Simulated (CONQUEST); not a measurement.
# TaRu: 7 runs along one coordinate

System: TaRu (2 atoms in the cell).
Method: Kohn-Sham DFT of a periodic cell, PBE, PseudoDojo NC PBE, no spin polarisation (CONQUEST 1.3).

The 7 runs differ only in the geometry, by an even scaling of the cell at fixed fractional positions. The structure derives from an entry of the Crystallography Open Database.

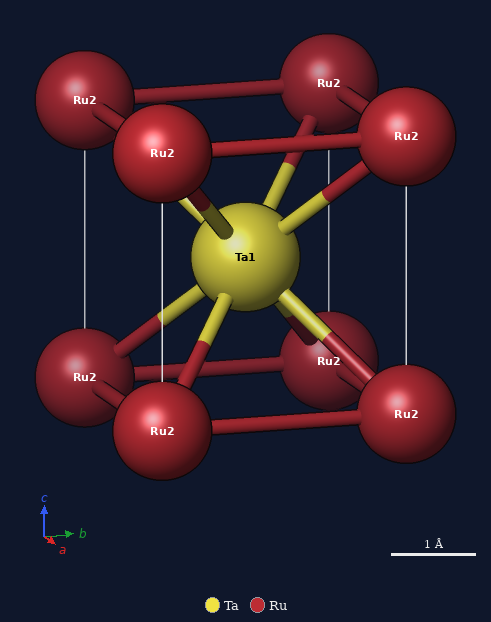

Figure 1. The structure of run 4 (ball-and-stick view of the cell of the calculation, seen slightly off an axis; atoms are numbered from 1 in the order of the input).

### Input of run 4
```
IO.Title TaRu
IO.Coordinates coords.dat
IO.FractionalAtomicCoords T
IO.Iprint 2
IO.Iprint_init 1
General.NumberOfSpecies 2
General.PseudopotentialType hamann
AtomMove.TypeOfRun static
AtomMove.FullStress T
Grid.PointsAlongX 32
Grid.PointsAlongY 32
Grid.PointsAlongZ 32
DM.SolutionMethod diagon
Diag.MPMesh T
Diag.GammaCentred T
Diag.MPMeshX 7
Diag.MPMeshY 7
Diag.MPMeshZ 7
Diag.kT 0.00183747
minE.SCTolerance 1e-6
SC.MaxIters 100
IO.AtomChargeOutput T
%block ChemicalSpeciesLabel
1 180.950 Ta
2 101.070 Ru
%endblock
```

Command:
```bash
Conquest
```

Lattice vectors (Å) and fractional positions of run 4:
```
   3.053000    0.000000    0.000000
   0.000000    3.053000    0.000000
   0.000000    0.000000    3.389000
Ta  0.500000  0.500000  0.500000
Ru  0.000000  0.000000  0.000000
```

Run 2 has the same physical settings and fractional positions; its lattice vectors (Å) are:
```
   3.011738    0.000000    0.000000
   0.000000    3.011738    0.000000
   0.000000    0.000000    3.343197
```

### Results, with one run withheld

| run | volume per atom (Å³) | free energy per atom, from the lowest run given (meV) | pressure (GPa) |
| --- | --- | --- | --- |
| 1 | 14.846 | 91.56 | 25.10 |
| 2 | 15.162 | ? | ? |
| 3 | 15.478 | 21.43 | 11.14 |
| 4 | 15.794 | 5.06 | 5.43 |
| 5 | 16.110 | 0.00 | −0.01 |
| 6 | 16.426 | 4.90 | −4.78 |
| 7 | 16.742 | 18.77 | −9.30 |

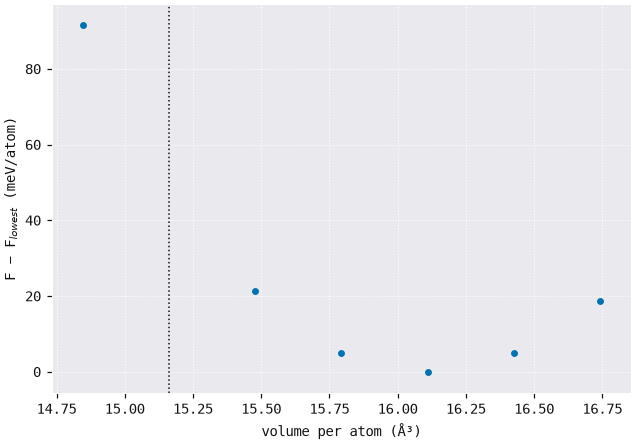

Figure 2. Free energy per atom of the runs given; the dotted line marks run 2.

Fit the runs given and predict run 2.

A cubic polynomial in V^(−2/3) (the Birch–Murnaghan form), fitted to the 6 runs given, misses them by at most 0.10 meV per atom. With x = V^(−2/3) − 0.15829 Å⁻², it reads F = 2.7288 + 3610.3 x + 1.1901e+06 x² − 2.092e+05 x³ (meV per atom). At run 2 it gives 49.75 meV per atom, and the run itself gives 49.60. The slope of the fit gives a pressure −dF/dV of 17.69 GPa there, and the run prints 17.57 GPa. The two needn't agree exactly: the fit is approximate, and the printed stress carries an error of its own. The fit has its minimum at 16.110 Å³ per atom, where V d²F/dV² gives 259 GPa. Cell shape and fractional positions are held, so this is the stiffness under even scaling; the relaxed bulk modulus wasn't computed.

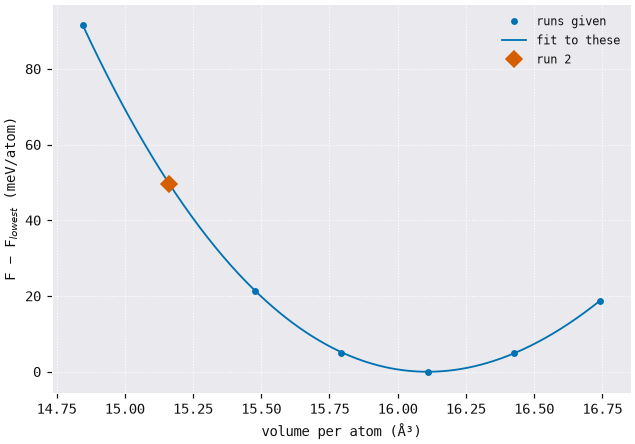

Figure 3. The fit and the withheld run.

### Some lines of the output (run 2)
```
[...]
          DFT Total Energy                 :      -166.181657037158288 Ha
          Free Energy (E-TS)               :      -166.183185934768289 Ha
          DFT Total Energy                 :      -166.182721576128245 Ha
          Free Energy (E-TS)               :      -166.183176371902761 Ha
          DFT Total Energy                 :      -166.182730418552040 Ha
          Free Energy (E-TS)               :      -166.183176539158978 Ha
          DFT Total Energy                 :      -166.182732204383740 Ha
          Free Energy (E-TS)               :      -166.183176936788442 Ha
          DFT Total Energy                 :      -166.182733387746936 Ha
          Free Energy (E-TS)               :      -166.183176392392625 Ha
          DFT Total Energy                 :      -166.182732780119863 Ha
      | Free Energy as E-TS      =      -166.183176392392625 Ha
      |* DFT total energy        =      -166.182732780119863 Ha
    force: Average pressure:     17.57142359 GPa
```

Notes: Spin–orbit coupling is left out, which matters for Ta. With a small basis of atomic orbitals these values can differ much from converged plane-wave results.

Run times: 7 timed runs behind this (PBE equation of state) needed 52 to 61 s of wall time each (median 58 s), on one thread of AMD EPYC 9R45 (Zen 5). The hosts were shared with other jobs.
